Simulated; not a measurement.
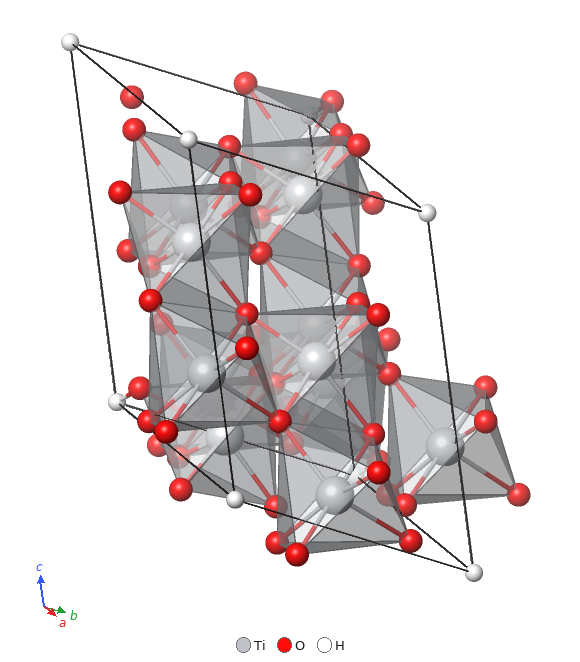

Drawn in the polyhedral manner and seen slightly off an axis. Lines trace the edges of the simulation cell. Some neighbours outside the box are added. Cell: a = 7.720 Å, b = 7.720 Å, c = 7.720 Å, α = 102.18°, β = 113.24°, γ = 113.24°.

Chemical formula Ti10HO20. The structure is triclinic, space group P1. In the cell are 10 Ti, 1 H, 20 O, which makes 1 formula unit. Each Ti atom is coordinated by six O at about 1.8 to 2.2 Å. The neighbours of H is one O at about 1.0 Å. Some metal-metal contacts may not be counted. The bonds build a three-dimensional framework.

Source of the structure: a structure listed in the Materials Project, repeated into a supercell with a point defect put in. The atoms were relaxed in a fixed cell with the program, DFT PBE, scalar-relativistic, plane waves, PAW.

The PBE relaxation behind this (31 atoms in its input) took 44 s of wall time on 8 threads of Arm Neoverse V2, with a peak memory of 1.3 GiB. The host was shared, so the time is rough. The program was a development build.
